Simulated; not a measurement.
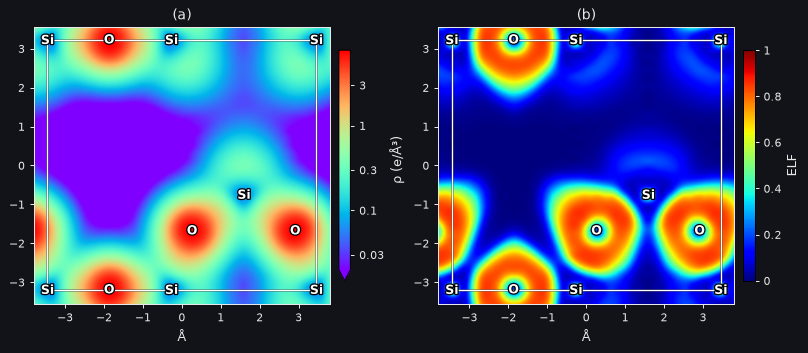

*SiO2. (a) valence pseudo-density; (b) electron localisation function on the (010) plane of the conventional cell.*

Space group P-4m2; a cell that goes back to a database of computed crystals (as listed there, or changed since), not necessarily the ambient phase; started from the database structure prototype, which need not be the ambient phase; not relaxed (largest force 0.4 eV/Å); computed pressure about 3 GPa in this cell.

Method: DFT, PBE, plane waves, PAW.

In a PAW calculation such maps are meaningful between the atoms, not at the nuclei.

```
CELL_PARAMETERS angstrom
6.91081 0.00000 0.00000
0.00000 6.91081 0.00000
0.00000 0.00000 6.42019
ATOMIC_POSITIONS crystal
Si 0.26941 0.00000 0.11932
Si 0.00000 0.73059 0.88068
Si 0.00000 0.26941 0.88068
Si 0.73059 0.00000 0.11932
Si 0.00000 0.00000 0.50000
O 0.19175 0.00000 0.35645
O 0.00000 0.80825 0.64355
O 0.00000 0.19175 0.64355
O 0.80825 0.00000 0.35645
O 0.19126 0.19126 0.00000
O 0.19126 0.80874 0.00000
O 0.80874 0.19126 0.00000
O 0.80874 0.80874 0.00000
O 0.50000 0.00000 0.12056
O 0.00000 0.50000 0.87944
```

Q: Interpret the plot.

A: The plane passes through Si and O nuclei.
Si–O (1.59 Å): ρ is about 1.3 e/Å³ halfway; the ELF peaks at about 0.85 between the atoms (a short, strongly polar bond).
The density dies away to nearly zero in the voids.
The ELF also peaks beside O, away from the bonds: lone-pair regions.

The PBE band structure behind this (15 atoms in its input) needed 4.9 s of wall time on one NVIDIA H100 GPU, with 2 threads of AMD EPYC 7R13 (Zen 3). The host was shared, and the program was a development build.
